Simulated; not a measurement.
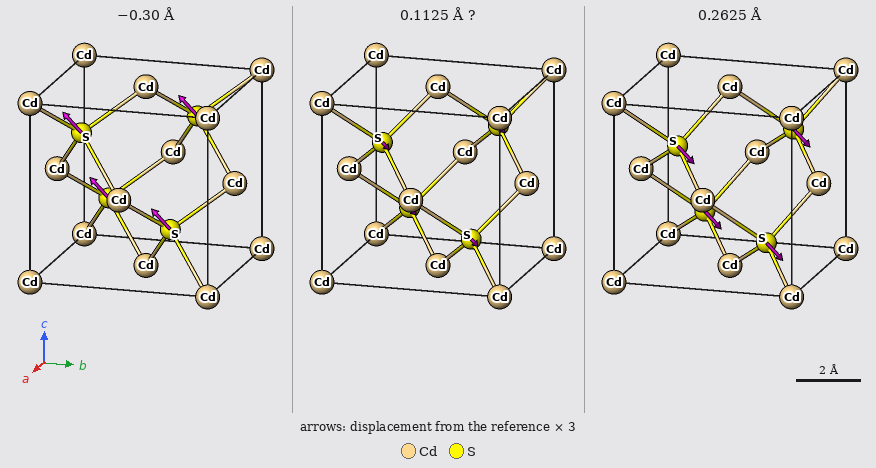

Solid CdS (F-43m): the whole S sublattice is shifted rigidly, towards the nearest copy of atom 2 (S) at 4.115 Å, all else fixed. Style: ball-and-stick. Shown: the conventional cell (4 times the calculation's cell), slightly off an axis. Purple arrows: displacements from the reference. Lengths and directions refer to the drawn axes.

The calculation used DFT PBE, scalar-relativistic, plane waves, PAW. Set-up: plane-wave cutoff 420 eV; k-point mesh 8 × 8 × 8; occupations gaussian; smearing width 0.05 eV; no spin polarisation. Energies (free energies at the smearing named) are counted from the cell as listed in its source, which wasn't relaxed.

```tsv
displacement (Å)	ΔE (meV/cell)
−0.3000	252.6
−0.1500	59.9
0.0000	0.0
0.0375	3.7
0.0750	14.8
0.1125	?
0.1875	94.5
0.2250	137.8
0.2625	190.3
```

Fill in the missing row.

Answer. A straight line between the two neighbours gives 41.4 meV/cell. A cubic through the four nearest rows (0.0375, 0.0750, 0.1875, 0.2250) gives, with Lagrange weights, (−0.3000)(3.7) + (1.0000)(14.8) + (0.5000)(94.5) + (−0.2000)(137.8) = 33.4 meV/cell. The calculation gives 33.4 meV/cell, so the cubic is right to the digits shown and the straight line 8.0 meV/cell too high, as the curve bends upwards here.

The whole profile:

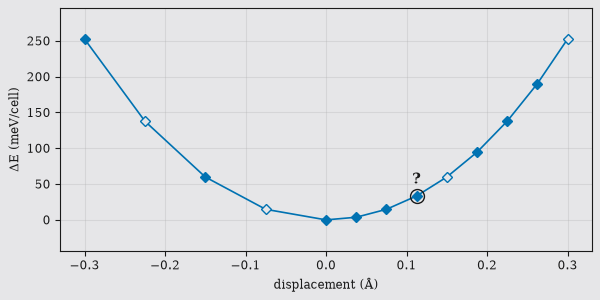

Run times: 9 of the runs behind this (PBE single point; inputs of 2 atoms) took 2.9 to 14 s of wall time each (median 9.8 s), on one thread of Arm Neoverse V1. Launch command: `dft run input.yaml --threads 1 --pin off --max-ram 2560MiB --backend cpu --events-out ev --progress --plain --runs-dir out`. The hosts were shared with other jobs. The program was a development build.
